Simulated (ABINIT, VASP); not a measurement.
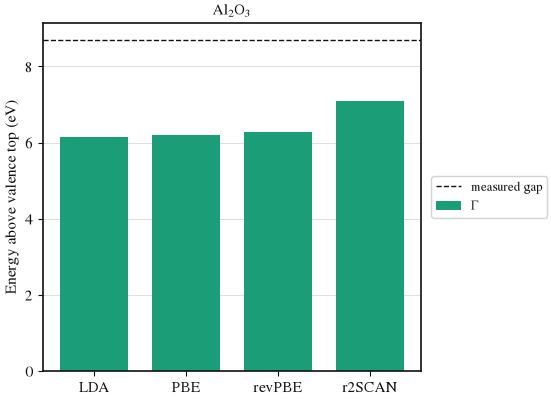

Lowest conduction level at Γ, counted from the valence-band top at Γ, by several methods on one cell of corundum-type Al$_{2}$O$_{3}$, space group R-3c, 10 atoms in the primitive cell; a = 4.760 Å, c = 12.996 Å (hexagonal axes). All runs are without spin-orbit coupling and carry no moments. The cell is at 7 GPa in PBE. The dashed line is the measured gap, 8.70 eV (doi:10.1038/s41467-018-03885-7).

**How far does each method lie from the measured gap?**

The misses are −2.56 eV for LDA, −2.50 eV for PBE, −2.41 eV for revPBE and −1.60 eV for r2SCAN. r2SCAN is closest on these settings. The measured value also holds zero-point and thermal shifts, which these runs lack.

**How do the methods rank at Γ?**

From low to high: LDA 6.14, PBE 6.20, revPBE 6.29, r2SCAN 7.10 eV. Too close to rank are LDA against PBE (different potentials and meshes) and PBE against revPBE (different programs, potentials and cutoffs).

| method | program | Γ (eV) |
| --- | --- | --- |
| LDA | ABINIT | 6.14 |
| PBE | ABINIT | 6.20 |
| revPBE | VASP | 6.29 |
| r2SCAN | ABINIT | 7.10 |

Settings. LDA: JTH PAW LDA v2.0, 6×6×6 k mesh, 626 eV cutoff, Fermi-Dirac smearing of 0.05 eV (ABINIT 10.8.3 (patched build)). PBE: JTH PAW PBE v2.0, 7×7×7 k mesh, 626 eV cutoff, Fermi-Dirac smearing of 0.05 eV (ABINIT 10.8.3 (patched build)). revPBE: VASP PAW PBE potentials, release 64 (Al, O), 7×7×7 k mesh, 520 eV cutoff, Fermi-Dirac smearing of 0.05 eV (VASP). r2SCAN: JTH PAW PBE v2.0, 4×4×4 k mesh, 762 eV cutoff, Fermi-Dirac smearing of 0.05 eV (ABINIT).

These are four of the 8 methods that were run on this cell. The runs come from different programs and meshes, which adds differences of its own. LDA, GGA and most meta-GGA functionals understate gaps. revPBE and r2SCAN: the PAW data sets were made with another functional.

Wall times: PBE single point in ABINIT, 3.5 min on one thread; LDA single point in ABINIT, 3.6 min on one thread; r2SCAN band structure in ABINIT, 5.2 min on one thread. They ran on various Arm Neoverse and Intel Xeon processors. The hosts were shared with other jobs, which can slow a run.
